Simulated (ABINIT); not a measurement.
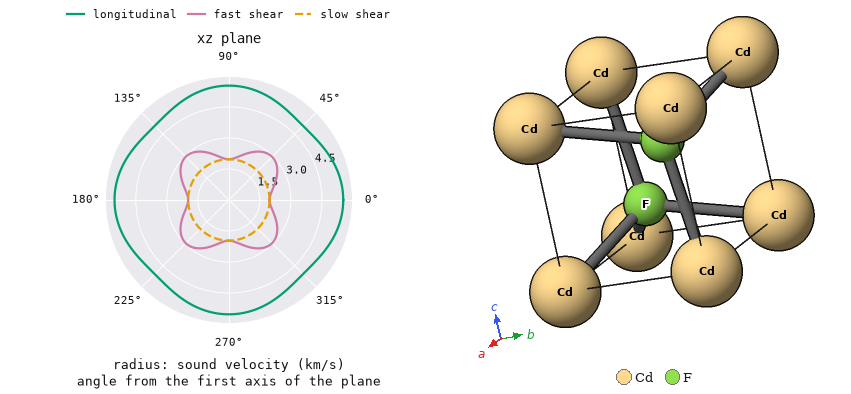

How it was computed, with ABINIT 10.8.3: plane-wave DFT, no spin polarisation; elastic constants in Voigt order on the axes of the given cell. Level: LDA.

k mesh 4×4×4; occupations fixed; potentials PseudoDojo NC SR LDA v0.4.1 standard; wave cutoff 1442 eV; program settings cutoff over hint 1.

Starting cell:
```yaml
crystal:
  lattice:
    - [0.00000, 2.64852, 2.64852]
    - [2.64852, 0.00000, 2.64852]
    - [2.64852, 2.64852, 0.00000]
  atoms:
    - { symbol: Cd, position: [0.00000, 0.00000, 0.00000] }
    - { symbol: F, position: [0.75000, 0.75000, 0.75000] }
    - { symbol: F, position: [0.25000, 0.25000, 0.25000] }
```

**Figure.** Sound velocities against the direction of travel in the xz plane, from the elastic constants and the density for CdF₂, space group Fm-3m (No. 225). The cell is drawn beside the plot.

Along x the longitudinal wave runs at 5.53 km/s and the transverse ones at 1.97 and 1.97 km/s, the same along y and z; along x + y they run at 5.07, 2.96 and 1.97 km/s (density 6.72 g/cm³). Over all directions E runs from 73 to 153 GPa, a ratio of 2.1. E is 153 GPa along x, y and z alike, and 73 GPa along the body diagonal x + y + z. The Hill averages are K = 127 GPa and G = 36 GPa; K/G = 3.51.

Run time: the LDA elastic-constant run behind this (3 atoms in its input) needed 11 min on 4 MPI ranks of Intel Xeon 6975P-C (Granite Rapids). The host was shared with other jobs, which can slow a run.
